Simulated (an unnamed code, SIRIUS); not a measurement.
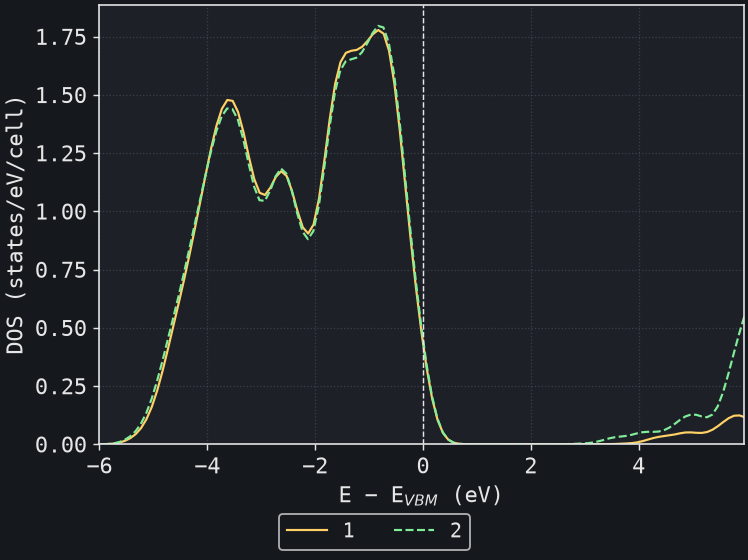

Total densities of states of MgO, space group P-6m2 (No. 187), 2 atoms in the cell (a = 2.938 Å, c = 2.680 Å (hexagonal axes)), by two methods on the same cell. The DOS curves are built from the levels of the k mesh with Gaussians 0.55 eV wide, which also blur the band edges; ripples of that width can come from the mesh. Each is counted from its own valence-band top.

Q: Which curve is which? The methods: LDA (SIRIUS LAPW), r2SCAN (unnamed-code LAPW).

A: 1 is r2SCAN (unnamed-code LAPW); 2 is LDA (SIRIUS LAPW). r2SCAN (unnamed-code LAPW) gives a gap of 3.78 eV and LDA (SIRIUS LAPW) gives a gap of 2.95 eV.

Settings. r2SCAN (unnamed-code LAPW): all-electron LAPW, no spin polarisation, no spin-orbit coupling, 10×10×10 k mesh, Fermi-Dirac smearing of 0.05 eV (unnamed code). LDA (SIRIUS LAPW): all-electron FP-LAPW, no spin polarisation, no spin-orbit coupling, 10×10×10 k mesh, Fermi-Dirac smearing of 0.05 eV (SIRIUS 7.12.0).

Gaps are the smallest over all k points computed. The two runs differ in program as well. LDA, GGA and most meta-GGA functionals understate gaps. The usual form of MgO is rocksalt. The cell is at −5 GPa in r2SCAN.

Wall time with 2 atoms in the input: r2SCAN band structure in the unnamed code, 8.8 s on one thread of Intel Xeon 6975P-C (Granite Rapids). The hosts were shared, and the unnamed code was a development build.
